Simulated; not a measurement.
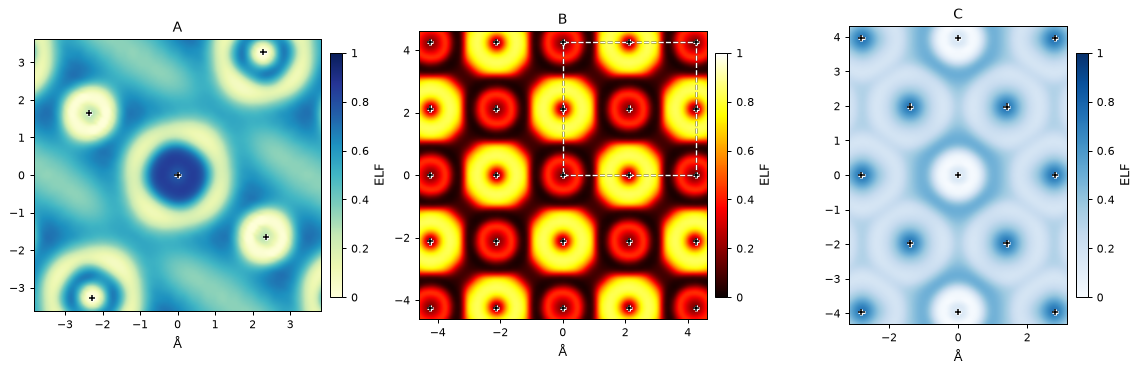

The ELF of 3 systems, each on a plane through atoms (crosses mark nuclei in the plane).

Method: DFT PBE, scalar-relativistic, plane waves, PAW.

System 1: AlNi₃, the (110) plane of the conventional cell. Space group Fm-3m; a structure from a database of computed crystals, not necessarily the ambient phase; computed pressure about 7 GPa in this cell; computed without spin polarisation.

System 2: HfTi₇Al₈ (cell with a defect), the (010) plane of the calculation cell. Computed without spin polarisation.

```cif
data_structure
_symmetry_space_group_name_H-M 'P 1'
_symmetry_Int_Tables_number 1
_cell_length_a 6.9627
_cell_length_b 6.9627
_cell_length_c 6.9627
_cell_angle_alpha 108.290
_cell_angle_beta 110.065
_cell_angle_gamma 110.065
_cell_volume 259.76
loop_
_atom_site_label
_atom_site_type_symbol
_atom_site_fract_x
_atom_site_fract_y
_atom_site_fract_z
_atom_site_occupancy
Hf1 Hf 0.25000 0.00000 0.75000 1
Ti1 Ti 0.75610 0.25305 0.00305 1
Ti2 Ti 0.25000 0.25305 0.49695 1
Ti3 Ti 0.25000 0.74695 0.00305 1
Ti4 Ti 0.75000 0.00000 0.25000 1
Ti5 Ti 0.75000 0.50000 0.75000 1
Ti6 Ti 0.25000 0.50000 0.25000 1
Ti7 Ti 0.74390 0.74695 0.49695 1
Al1 Al 0.99688 0.99822 0.00133 1
Al2 Al 0.50312 0.25133 0.25445 1
Al3 Al 0.99688 0.25133 0.74822 1
Al4 Al 0.99688 0.74867 0.24555 1
Al5 Al 0.50312 0.00178 0.49867 1
Al6 Al 0.50312 0.50445 0.00133 1
Al7 Al 0.99688 0.49555 0.49867 1
Al8 Al 0.50312 0.74867 0.75178 1
```

System 3: MgO, the (010) plane of the conventional cell. Space group Fm-3m; a structure from a database of computed crystals, not necessarily the ambient phase.

**Match each panel to its system.**

Panel A is system 2, HfTi₇Al₈: the plane holds Hf, Ti and Al. Panel B is system 3, MgO: the plane holds Mg and O. Mg–O (2.13 Å): the ELF peaks at about 0.85 in the valence shell of O, 0.6 Å from its nucleus, and is about 0.35 at the midpoint; a closed-shell, largely ionic contact. Panel C is system 1, AlNi₃: the plane holds Al and Ni. Al–Ni (2.43 Å): the ELF is about 0.40 at the midpoint.

Wall time of the runs: PBE cell relaxation (2 atoms), 2.6 s on 4 threads of Arm Neoverse V1; PBE single point (4 atoms), 22 s on one thread of Intel Xeon at 2.5 GHz (Skylake/Cascade Lake); PBE relaxation (16 atoms), 1.8 min on 4 threads of Intel Xeon at 2.7 GHz. Launch command of the longest: `dft run input.yaml --threads 4 --pin off --max-ram 10240MiB --backend cpu --events-out ev --progress --plain --runs-dir out`. This isn't a like-for-like benchmark. The hosts were shared with other jobs. The program was a development build.
